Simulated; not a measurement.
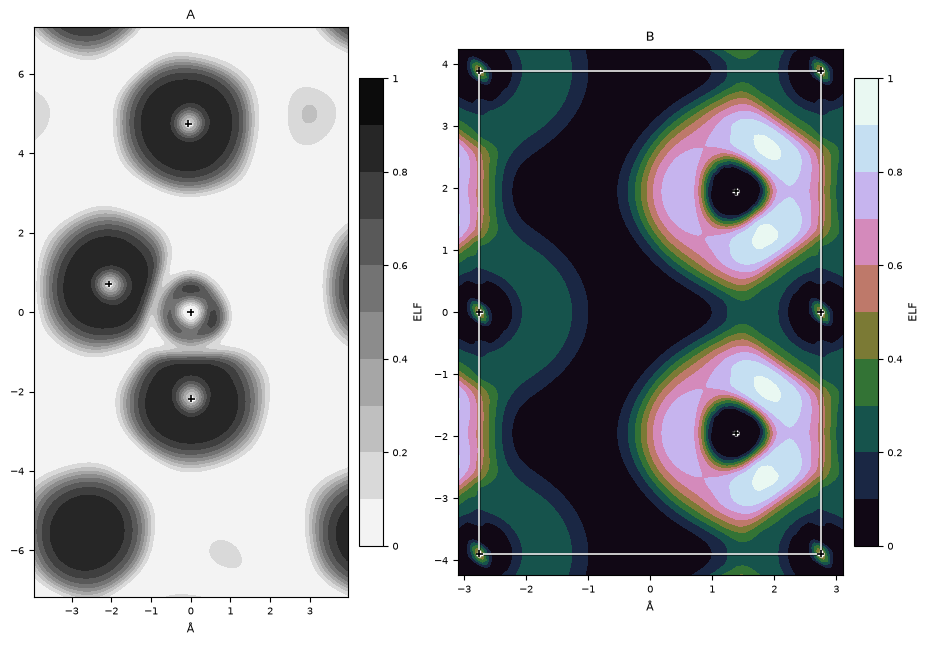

The ELF of 2 systems, each on a plane through atoms (crosses mark nuclei in the plane).

Level of theory: DFT PBE, scalar-relativistic, plane waves, PAW.

System 1: GaP, the (011) plane of the conventional cell. Space group F-43m; a structure from a database of computed crystals, not necessarily the ambient phase.

```
Ga P
1.0
     5.50512    0.00000    0.00000
     0.00000    0.00000   -5.50512
     0.00000    5.50512    0.00000
Ga P
4 4
Direct
  0.50000 0.50000 0.00000
  0.00000 0.50000 0.50000
  0.00000 0.00000 0.00000
  0.50000 0.00000 0.50000
  0.75000 0.75000 0.25000
  0.25000 0.75000 0.75000
  0.25000 0.25000 0.25000
  0.75000 0.25000 0.75000
```

System 2: TiCl4, the (101̄) plane of the conventional cell. Space group P2₁/c; a structure from a database of computed crystals, not necessarily the ambient phase; started from the database_14 prototype, which need not be the ambient phase; computed without spin polarisation.

```
CELL_PARAMETERS angstrom
10.89816 0.00000 -0.02620
0.00000 7.20866 0.00000
-2.30262 0.00000 10.64483
ATOMIC_POSITIONS crystal
Ti 0.25194 0.43139 0.64741
Ti 0.74806 0.93139 0.85259
Ti 0.74806 0.56861 0.35259
Ti 0.25194 0.06861 0.14741
Cl 0.41379 0.43352 0.80519
Cl 0.58621 0.93352 0.69481
Cl 0.58621 0.56648 0.19481
Cl 0.41379 0.06648 0.30519
Cl 0.19792 0.35498 0.09737
Cl 0.80208 0.85498 0.40263
Cl 0.80208 0.64502 0.90263
Cl 0.19792 0.14502 0.59737
Cl 0.09535 0.92331 0.20071
Cl 0.90465 0.42331 0.29929
Cl 0.90465 0.07669 0.79929
Cl 0.09535 0.57669 0.70071
Cl 0.30059 0.92909 0.98637
Cl 0.69941 0.42909 0.51363
Cl 0.69941 0.07091 0.01363
Cl 0.30059 0.57091 0.48637
```

Which map belongs to which system?

Panel A is system 2, TiCl4: the plane holds Ti and Cl. Ti–Cl (2.18 Å): the ELF peaks at about 0.85 in the valence shell of Cl, 0.7 Å from its nucleus, and is about 0.45 at the midpoint. Panel B is system 1, GaP: the plane holds Ga and P. Ga–P (2.38 Å): the ELF peaks at about 0.90 in the valence shell of P, 0.8 Å from its nucleus, and is about 0.75 at the midpoint.

Cost: of two timed runs behind this (PBE cell relaxation; inputs of 2 to 20 atoms), the shorter took 3.4 s of wall time and the longer 9.8 min, on 4 to 8 threads of Arm Neoverse V2 or Intel Xeon at 2.7 GHz. Launch command of the longer: `dft run input.yaml --threads 4 --pin off --max-ram 10240MiB --backend cpu --events-out ev --progress --plain --runs-dir out`. The hosts were shared, and the program was a development build.
